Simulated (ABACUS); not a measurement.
## CoO: single-point calculation at one volume of an equation of state (part 2 of 2)

The same run, continued: CoO (2 atoms in the cell); Kohn-Sham DFT of a periodic cell, PBE, PseudoDojo NC SR 0.4.1 PBE standard, spin-polarised (ABACUS 3.10.1); cutoff 1319.75 eV, 11×11×11 k-mesh, fermi-dirac of 0.05 eV, collinear spins. The structure derives from an entry of the Crystallography Open Database. It belongs to a series of runs on one base structure; here: volume scaled by 0.94.

Geometry of the input (Å; fractional positions):
```
0.0000  2.0880  2.0880
2.0880  0.0000  2.0880
2.0880  2.0880  0.0000
Co 0.0000  0.0000  0.0000
O  0.5000  0.5000  0.5000
```

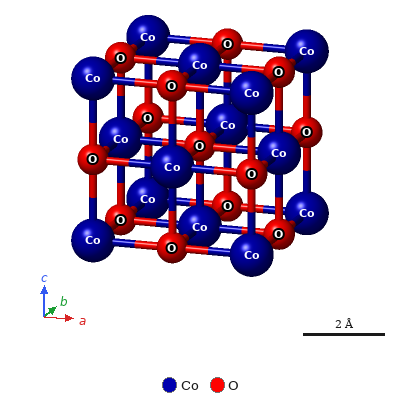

*The structure as given in the input (ball-and-stick view of the cell 4 times as large as that of the calculation, set on its symmetry axes, seen slightly off an axis).*

### The program's output, continued
```
----------------------------------------------------------
 E_KohnSham     -339.0619635835      -4613.1746798043
 E_Harris       -337.5932037691      -4593.1911773345
 E_Fermi        1.1030897800         15.0083064132
----------------------------------------------------------

 PW ALGORITHM --------------- ION=   1  ELEC=   3--------------------------------
          total magnetism (Bohr mag/cell) = 2.8624100624
       absolute magnetism (Bohr mag/cell) = 2.87778685826
                        nelec for spin up = 12.9312050312
                      nelec for spin down = 10.0687949688

 Density error is 0.00653632523946
                          Error Threshold = 9.43699935122e-05
----------------------------------------------------------
     Energy           Rydberg                 eV
----------------------------------------------------------
 E_KohnSham     -339.0640858426      -4613.2035546202
 E_Harris       -339.2420605677      -4615.6250249822
 E_Fermi        1.1282141740         15.3501413304
----------------------------------------------------------

 PW ALGORITHM --------------- ION=   1  ELEC=   4--------------------------------
          total magnetism (Bohr mag/cell) = 2.93126803723
       absolute magnetism (Bohr mag/cell) = 2.95096624304
                        nelec for spin up = 12.9656340186
                      nelec for spin down = 10.0343659814

 Density error is 0.000807064332217
                          Error Threshold = 2.84188053889e-05
----------------------------------------------------------
     Energy           Rydberg                 eV
----------------------------------------------------------
 E_KohnSham     -339.0647373686      -4613.2124190865
 E_Harris       -339.1230182942      -4614.0053717595
 E_Fermi        1.1333455547         15.4199573474
----------------------------------------------------------

 PW ALGORITHM --------------- ION=   1  ELEC=   5--------------------------------
          total magnetism (Bohr mag/cell) = 2.8779903124
       absolute magnetism (Bohr mag/cell) = 2.89923874239
                        nelec for spin up = 12.9389951562
                      nelec for spin down = 10.0610048438

 Density error is 0.000866625902333
                          Error Threshold = 3.50897535747e-06
----------------------------------------------------------
     Energy           Rydberg                 eV
----------------------------------------------------------
 E_KohnSham     -339.0648011908      -4613.2132874317
 E_Harris       -338.8269368029      -4609.9769764060
 E_Fermi        1.1288959755         15.3594177159
----------------------------------------------------------

 PW ALGORITHM --------------- ION=   1  ELEC=   6--------------------------------
          total magnetism (Bohr mag/cell) = 2.88870436189
       absolute magnetism (Bohr mag/cell) = 2.90923377079
                        nelec for spin up = 12.9443521809
                      nelec for spin down = 10.0556478191

 Density error is 7.13446786075e-05
                          Error Threshold = 3.50897535747e-06
----------------------------------------------------------
     Energy           Rydberg                 eV
----------------------------------------------------------
 E_KohnSham     -339.0648646080      -4613.2141502680
 E_Harris       -339.0035987814      -4612.3805859333
 E_Fermi        1.1311042688         15.3894630881
----------------------------------------------------------

 PW ALGORITHM --------------- ION=   1  ELEC=   7--------------------------------
          total magnetism (Bohr mag/cell) = 2.90065831961
       absolute magnetism (Bohr mag/cell) = 2.92036108616
                        nelec for spin up = 12.9503291598
                      nelec for spin down = 10.0496708402

 Density error is 3.94788506623e-06
                          Error Threshold = 3.10194254815e-07
----------------------------------------------------------
     Energy           Rydberg                 eV
----------------------------------------------------------
 E_KohnSham     -339.0648769524      -4613.2143182217
 E_Harris       -339.0739032687      -4613.3371275547
 E_Fermi        1.1323660575         15.4066306031
----------------------------------------------------------

 PW ALGORITHM --------------- ION=   1  ELEC=   8--------------------------------
          total magnetism (Bohr mag/cell) = 2.90106065097
       absolute magnetism (Bohr mag/cell) = 2.92071902211
                        nelec for spin up = 12.9505303255
                      nelec for spin down = 10.0494696745

 Density error is 3.63774615422e-07
                          Error Threshold = 1.71647176792e-08
----------------------------------------------------------
     Energy           Rydberg                 eV
----------------------------------------------------------
 E_KohnSham     -339.0648777359      -4613.2143288820
 E_Harris       -339.0631431130      -4613.1907281268
 E_Fermi        1.1323399383         15.4062752332
----------------------------------------------------------

 PW ALGORITHM --------------- ION=   1  ELEC=   9--------------------------------
          total magnetism (Bohr mag/cell) = 2.90065854296
       absolute magnetism (Bohr mag/cell) = 2.92040981912
                        nelec for spin up = 12.9503292715
                      nelec for spin down = 10.0496707285

 Density error is 4.07703685532e-08
                          Error Threshold = 1.5816287627e-09
----------------------------------------------------------
     Energy           Rydberg                 eV
----------------------------------------------------------
 E_KohnSham     -339.0648778686      -4613.2143306875
 E_Harris       -339.0656387012      -4613.2246823454
 E_Fermi        1.1324026966         15.4071291048
----------------------------------------------------------

 PW ALGORITHM --------------- ION=   1  ELEC=  10--------------------------------
          total magnetism (Bohr mag/cell) = 2.90031132518
       absolute magnetism (Bohr mag/cell) = 2.92001301983
                        nelec for spin up = 12.9501556626
                      nelec for spin down = 10.0498443374

 Density error is 5.64336615433e-09
                          Error Threshold = 1.7726247197e-10
----------------------------------------------------------
     Energy           Rydberg                 eV
----------------------------------------------------------
 E_KohnSham     -339.0648778824      -4613.2143308744
 E_KS(sigma->0) -339.0637309313      -4613.1987258052
 E_Harris       -339.0643206460      -4613.2067492844
 E_band         -20.2219141495       -275.1332568999
 E_one_elec     -146.3684481144      -1991.4449017735
 E_Hartree      88.8408220766        1208.7413952465
 E_xc           -64.5424344339       -878.1448710920
 E_Ewald        -216.9925235087      -2952.3347431171
 E_entropy(-TS) -0.0022939020        -0.0312101384
 E_descf        0.0000000000         0.0000000000
 E_exx          0.0000000000         0.0000000000
 E_Fermi        1.1323748808         15.4067506512
----------------------------------------------------------

 charge density convergence is achieved
 final etot is -4613.2143309 eV
 EFERMI = 15.406750651 eV

 STATE ENERGY(eV) AND OCCUPATIONS    NSPIN == 2
SPIN UP :
 1/14 kpoint (Cartesian) = 0.0000 0.0000 0.0000 (1989 pws)
       1       -81.3567    0.000751315
       2       -44.7044    0.000751315
       3       -44.7044    0.000751315
       4       -44.7044    0.000751315
       5       -5.37355    0.000751315
       6        11.9329    0.000751315
       7        11.9329    0.000751315
       8        11.9344    0.000751315
       9        11.9344    0.000751315
      10        11.9344    0.000751315
      11        12.1273    0.000751315
      12        12.1273    0.000751315
      13        12.1273    0.000751315
      14        16.6889    5.48184e-15
      15        32.3587        0.00000
      16        33.8837        0.00000
      17        33.8837        0.00000

 2/14 kpoint (Cartesian) = 0.021770 0.021770 0.021770 (1977 pws)
       1       -81.3563     0.00601052
       2       -44.7083     0.00601052
       3       -44.7049     0.00601052
       4       -44.7049     0.00601052
       5       -5.27826     0.00601052
       6        11.0478     0.00601052
       7        11.0478     0.00601052
       8        11.0567     0.00601052
       9        12.1656     0.00601052
      10        12.1656     0.00601052
      11        12.4807     0.00601052
      12        12.8808     0.00601052
      13        12.8808     0.00601052
      14        17.2553    5.28161e-19
      15        30.8115        0.00000
      16        33.6346        0.00000
      17        33.6346        0.00000

 3/14 kpoint (Cartesian) = 0.043539 0.043539 0.043539 (1982 pws)
       1       -81.3552     0.00601052
       2       -44.7188     0.00601052
       3       -44.7063     0.00601052
       4       -44.7063     0.00601052
       5       -5.01182     0.00601052
       6        9.72870     0.00601052
       7        10.2549     0.00601052
       8        10.2549     0.00601052
       9        12.3355     0.00601052
      10        12.3355     0.00601052
      11        12.7295     0.00601052
      12        13.7777     0.00601052
      13        13.7777     0.00601052
      14        18.4499    2.22100e-29
      15        28.6593        0.00000
      16        32.5994        0.00000
      17        32.5994        0.00000

 4/14 kpoint (Cartesian) = 0.065309 0.065309 0.065309 (1979 pws)
       1       -81.3539     0.00601052
       2       -44.7326     0.00601052
       3       -44.7081     0.00601052
       4       -44.7081     0.00601052
       5       -4.63493     0.00601052
       6        8.40390     0.00601052
       7        9.61506     0.00601052
       8        9.61506     0.00601052
       9        12.5653     0.00601052
      10        12.5653     0.00601052
      11        12.9973     0.00601052
      12        14.5633     0.00601052
      13        14.5633     0.00601052
      14        19.6261    1.34886e-39
      15        26.8221        0.00000
      16        31.1613        0.00000
      17        31.1613        0.00000

 5/14 kpoint (Cartesian) = 0.087078 0.087078 0.087078 (1976 pws)
       1       -81.3526     0.00601052
       2       -44.7452     0.00601052
       3       -44.7098     0.00601052
       4       -44.7098     0.00601052
       5       -4.25341     0.00601052
       6        7.34170     0.00601052
       7        9.16735     0.00601052
       8        9.16735     0.00601052
       9        12.7849     0.00601052
      10        12.7849     0.00601052
      11        13.2883     0.00601052
      12        15.1572     0.00596993
      13        15.1572     0.00596993
      14        20.3567    6.08698e-46
      15        25.6674        0.00000
      16        29.9629        0.00000
      17        29.9629        0.00000

 6/14 kpoint (Cartesian) = 0.10885 0.10885 0.10885 (1988 pws)
       1       -81.3519     0.00601052
       2       -44.7527     0.00601052
       3       -44.7108     0.00601052
       4       -44.7108     0.00601052
       5       -4.00637     0.00601052
       6        6.74320     0.00601052
       7        8.93722     0.00601052
       8        8.93722     0.00601052
       9        12.9195     0.00601052
      10        12.9195     0.00601052
      11        13.4975     0.00601052
      12        15.4815     0.00110152
      13        15.4815     0.00110152
      14        20.5480    1.32627e-47
      15        25.2631    1.47216e-88
      16        29.2974        0.00000
      17        29.2974        0.00000

[... levels at 22 further k points ...]

------------------------------------------------------------------------------------------
 TOTAL-FORCE (eV/Angstrom)
------------------------------------------------------------------------------------------
                       Co1         0.0000000000         0.0000000000         0.0000000000
                        O1         0.0000000000         0.0000000000         0.0000000000
------------------------------------------------------------------------------------------

----------------------------------------------------------------
 TOTAL-STRESS (KBAR)
----------------------------------------------------------------
        99.4614175359        -0.0000000000        -0.0000000000
        -0.0000000000        99.4614175359         0.0000000000
        -0.0000000000         0.0000000000        99.4614175359
----------------------------------------------------------------
 TOTAL-PRESSURE: 99.461418 KBAR

 --------------------------------------------
 !FINAL_ETOT_IS -4613.2143308743661692 eV
 --------------------------------------------
```

### Standard output
```
ABACUS
v3.10.1

               Atomic-orbital Based Ab-initio Computation at UStc

%%%%%%%%%%%%%%%%%%%%%%%%%%%%%%%%%%%%%%%%%%%%%%%%%%%%%%%%%%%%%%%%%%%%%%%%%%%%%%%%%%%%%%%%%%%%%%%%%%%%%%%%%
 Warning: the number of valence electrons in pseudopotential > 9 for Co: [Ar] 3d7 4s2
 Pseudopotentials with additional electrons can yield (more) accurate outcomes, but may be less efficient.
 If you're confident that your chosen pseudopotential is appropriate, you can safely ignore this warning.
%%%%%%%%%%%%%%%%%%%%%%%%%%%%%%%%%%%%%%%%%%%%%%%%%%%%%%%%%%%%%%%%%%%%%%%%%%%%%%%%%%%%%%%%%%%%%%%%%%%%%%%%%

 UNIFORM GRID DIM        : 36 * 36 * 36
 UNIFORM GRID DIM(BIG)   : 36 * 36 * 36
 ---------------------------------------------------------
 Self-consistent calculations for electrons
 ---------------------------------------------------------
 SPIN    KPOINTS         PROCESSORS  THREADS
 2       112             4           4
 ---------------------------------------------------------
 Use plane wave basis
 ---------------------------------------------------------
 ELEMENT NATOM       XC
 Co      1
 O       1
 ---------------------------------------------------------
 Initial plane wave basis and FFT box
 ---------------------------------------------------------
 -------------------------------------------
 SELF-CONSISTENT :
 -------------------------------------------
 START CHARGE      : atomic
 ITER      TMAG       AMAG        ETOT/eV          EDIFF/eV         DRHO
 DA1      2.41e+00   2.41e+00  -4.61259779e+03   0.00000000e+00   1.9240e-01
 DA2      2.73e+00   2.75e+00  -4.61317468e+03  -5.76890845e-01   2.1705e-02
 DA3      2.86e+00   2.88e+00  -4.61320355e+03  -2.88748159e-02   6.5363e-03
 DA4      2.93e+00   2.95e+00  -4.61321242e+03  -8.86446627e-03   8.0706e-04
 DA5      2.88e+00   2.90e+00  -4.61321329e+03  -8.68345212e-04   8.6663e-04
 DA6      2.89e+00   2.91e+00  -4.61321415e+03  -8.62836272e-04   7.1345e-05
 DA7      2.90e+00   2.92e+00  -4.61321432e+03  -1.67953701e-04   3.9479e-06
 DA8      2.90e+00   2.92e+00  -4.61321433e+03  -1.06603546e-05   3.6377e-07
 DA9      2.90e+00   2.92e+00  -4.61321433e+03  -1.80545517e-06   4.0770e-08
 DA10     2.90e+00   2.92e+00  -4.61321433e+03  -1.86862139e-07   5.6434e-09
----------------------------------------------------------------
 TOTAL-STRESS (KBAR)
----------------------------------------------------------------
        99.4614175359        -0.0000000000        -0.0000000000
        -0.0000000000        99.4614175359         0.0000000000
        -0.0000000000         0.0000000000        99.4614175359
----------------------------------------------------------------
 TOTAL-PRESSURE: 99.461418 KBAR
```

Hardware: 4 MPI ranks of AMD EPYC 9R45 (Zen 5). The host was shared with other jobs.
